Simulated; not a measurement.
Al$_{2}$O$_{3}$

```xyz
10
Lattice="4.7638 0.0000 0.0000 0.0000 9.7599 0.0000 0.0000 0.0000 3.0497" Properties=species:S:1:pos:R:3 pbc="T T T"
Al    0.2948    8.0919    0.0000
Al    4.4691    1.6680    0.0000
Al    2.6767    6.5479    1.5249
Al    2.0871    3.2120    1.5249
O     2.3819    4.8799    1.5249
O     1.1309    7.5305    1.5249
O     1.2510    2.6506    0.0000
O     3.5129    7.1093    0.0000
O     0.0000    0.0000    0.0000
O     3.6329    2.2294    1.5249
```

Space group Pnnm; a cell that goes back to a database of computed crystals (as listed there, or changed since), not necessarily the ambient phase.

These are results of Kohn-Sham DFT of a periodic cell, RPBE, built-in PAW, not measurements.

What will maps of the valence pseudo-density and electron localisation function show?

Al–O (1.69 Å): ρ is about 0.87 e/Å³ halfway; the ELF peaks at about 0.85 in the valence shell of O, 0.7 Å from its nucleus, and is about 0.80 at the midpoint.
Al–O (1.83 Å): ρ is about 0.67 e/Å³ halfway; the ELF peaks at about 0.85 in the valence shell of O, 0.7 Å from its nucleus, and is about 0.85 at the midpoint.

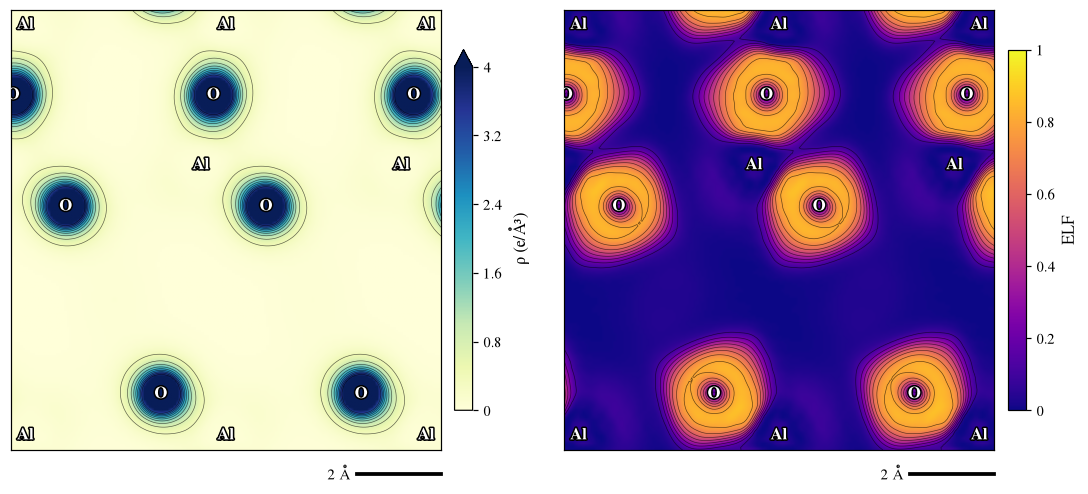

Computed valence pseudo-density and electron localisation function on the (001) plane of the conventional cell, in this order. 

Core electrons are frozen (PAW), and the valence fields are smoothed inside the atomic spheres.

Cost: a run of the RPBE cell relaxation behind this (10 atoms in its input) took 30 s of wall time on 4 threads of Arm Neoverse V2, with a peak memory of 0.53 GiB. Command: `dft run input.yaml --threads 4 --pin off --max-ram 11264MiB --backend cpu --events-out ev --progress --plain --runs-dir out`. The host was shared, so the time is rough. The program was a development build.
